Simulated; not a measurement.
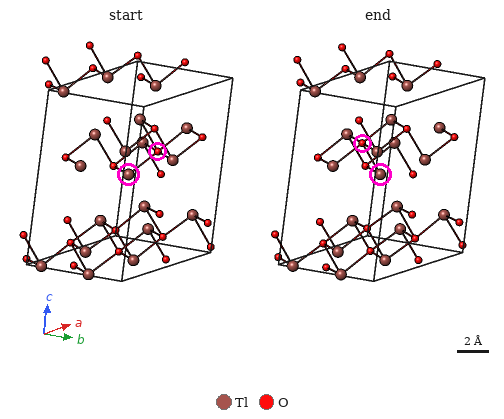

The two relaxed end points of a path for a defect cell of composition Tl16O7 with an O vacancy (23 atoms in the cell). A ball-and-stick model of the reduced simulation cell (origin moved), seen from a free direction. The atoms that move most are ringed. Lengths and directions refer to the drawn axes. Bonds to atoms that aren't drawn are left out.

These are results of DFT, PAW plane waves, PBE, not measurements.

Set-up: plane-wave cutoff 420 eV; k-point mesh 2 × 2 × 1; Fermi-Dirac smearing 0.1 eV; 3 movable images; climbing image; force threshold 0.05 eV/Å; iteration limit 40.

Start:
```
CELL_PARAMETERS angstrom
3.54649 6.14269 0.00000
-3.54649 6.14269 0.00000
0.00000 -2.04756 12.72271
ATOMIC_POSITIONS crystal
Tl 0.14874 0.15076 0.87271
Tl 0.35381 0.35509 0.13170
Tl 0.05909 0.06023 0.37081
Tl 0.43847 0.44070 0.62679
O 0.20392 0.20475 0.25112
O 0.29257 0.29402 0.74815
Tl 0.15394 0.64693 0.87160
Tl 0.34840 0.85487 0.12998
Tl 0.05512 0.56355 0.37012
Tl 0.43448 0.94231 0.62834
O 0.20537 0.70940 0.25440
O 0.29349 0.79516 0.74925
Tl 0.64543 0.15542 0.87153
Tl 0.85345 0.35018 0.13012
Tl 0.56216 0.05658 0.37020
Tl 0.94085 0.43569 0.62808
O 0.70827 0.20688 0.25455
O 0.79275 0.29451 0.74850
Tl 0.64725 0.64831 0.87469
Tl 0.85255 0.85426 0.12966
Tl 0.56180 0.56339 0.37016
Tl 0.93982 0.94057 0.62817
O 0.70304 0.70535 0.24394
```

End:
```xyz
23
Lattice="3.5465 6.1427 0.0000 -3.5465 6.1427 0.0000 0.0000 -2.0476 12.7227" Properties=species:S:1:pos:R:3 pbc="T T T"
Tl    0.0243    0.0640   11.0900
Tl   -0.0193    4.0521    1.6543
Tl   -0.0265   -0.0322    4.7081
Tl   -0.0298    4.0975    7.9949
O    -0.0155    2.0236    3.2390
O    -0.0045    2.0759    9.5283
Tl   -1.7785    3.1242   11.1063
Tl   -1.7758    7.1556    1.6774
Tl   -1.7753    3.0455    4.7187
Tl   -1.7778    7.1868    7.9755
O    -1.7773    5.0645    3.1879
O    -1.7801    5.1429    9.5197
Tl    1.7674    3.0946   11.1295
Tl    1.7696    7.1468    1.6517
Tl    1.7688    3.0816    4.7124
Tl    1.7676    7.1941    7.9939
O     1.7720    5.0800    3.1033
O    -0.0027    8.2201    9.5305
Tl   -0.0361    6.2063   11.0898
Tl    0.0135   10.1934    1.6547
Tl    0.0201    6.1107    4.7087
Tl    0.0175   10.2417    7.9969
O     0.0062    8.1678    3.2453
```

**What barrier does the band find between them, and by what path?**

The barrier is about 0.43 eV in both directions, with image 2 at the top; the ends have the same energy. An O atom travels furthest, 3.55 Å from end to end, along −b, on a path that bends up to 0.19 Å away from the straight line. At the highest image its nearest neighbour (Tl) is 2.34 Å away, against 2.54 Å at the start, and the surrounding atoms stand up to 0.69 Å off the mean of their end positions. The band converged in 17 iterations, with a climbing image at the top.

Energies of the converged images:

| image | path (Å) | E (eV) |
| --- | --- | --- |
| 0 | 0.00 | 0.000 |
| 1 | 1.15 | 0.215 |
| 2 | 2.30 | 0.432 |
| 3 | 3.53 | 0.203 |
| 4 | 4.76 | 0.000 |

The geometry at the top of the path:

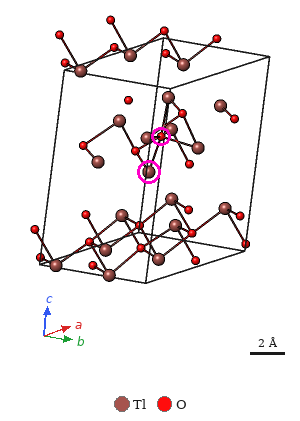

Limits of the set-up: the k-point mesh may be coarse for a cell with partly filled bands; the periodic images lie only 7.1 Å apart, so the values are limited by the cell's size.

Cost: 8.4 min on 4 threads of Arm Neoverse V1, on a shared host, peak memory 2.5 GiB.
